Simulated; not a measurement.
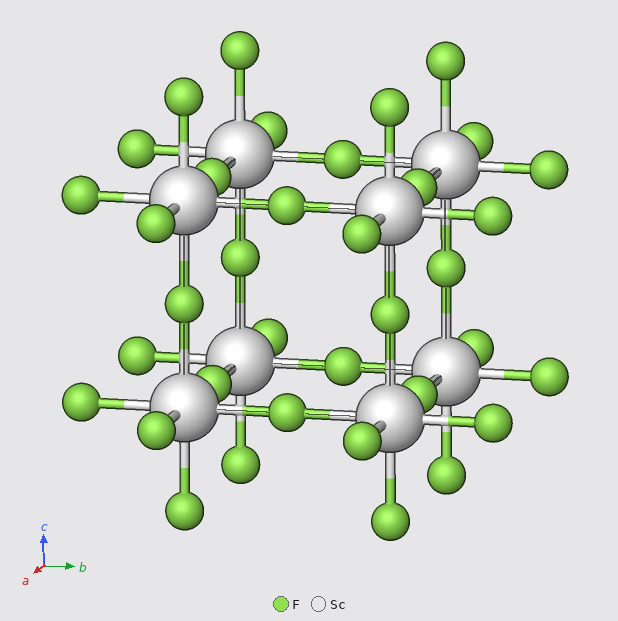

Figure: ball-and-stick view slightly off an axis. Thin lines show the unit cell, with boundary atoms drawn in all their periodic places. Outside the box, the atoms bonded to those within are drawn.

ScF3, a = 4.013 Å, b = 4.013 Å, c = 4.013 Å, α = 89.52°, β = 89.52°, γ = 90.48°. Strictly the space group is R-3m (No. 166, within 0.01 Å). It is a distorted form of a primitive cubic structure, space group Pm-3m (No. 221) within 0.25 Å: ReO₃ type. The initial geometry was a structure based on an entry of the Crystallography Open Database. The cell was then strained or its atoms displaced on purpose. It was the input of a calculation with the program.

This one geometry was computed with an electronic-structure code (DFT, plane waves, PAW) at three levels of theory: PBE, HSE06 and r2SCAN. It was relaxed with r2SCAN and then strained.

> Which level gives the highest pressure at this volume, and what does that say about its equilibrium volume?

Highest: PBE (3.6 GPa), which points to the largest equilibrium volume. Lowest, with the smallest volume: HSE06 (1.6 GPa) and r2SCAN (1.3 GPa). Levels within 0.5 GPa of each other can't be told apart.

> How does the band gap change with the level of theory?

PBE: a gap of 6.34 eV, indirect; r2SCAN: a gap of 7.05 eV, indirect; HSE06: a gap of 8.87 eV, indirect.

> Collect the results in a table.

| level | cutoff (eV) | k-mesh of the run's cell | gap (eV) | pressure (GPa) |
| --- | --- | --- | --- | --- |
| PBE | 420 | 6×6×6 | 6.34 | 3.6 |
| HSE06 | 420 | 4×4×4 | 8.87 | 1.6 |
| r2SCAN | 500 | 6×6×6 | 7.05 | 1.3 |

Gaps are taken on the k-mesh, the band path or extra points of each run.

Wall time of the runs with 4 atoms in the input: PBE single point, 0.99 s; r2SCAN single point, 2.2 s; HSE06 single point, 20 s. They ran on 4 threads of Arm Neoverse V1. Launch command: `dft run input.yaml --threads 4 --pin off --max-ram 4608MiB --backend cpu --events-out ev --progress --plain --runs-dir out`. Each time covers all that its run computed. The hosts were shared, so the times are rough. The program was a development build.
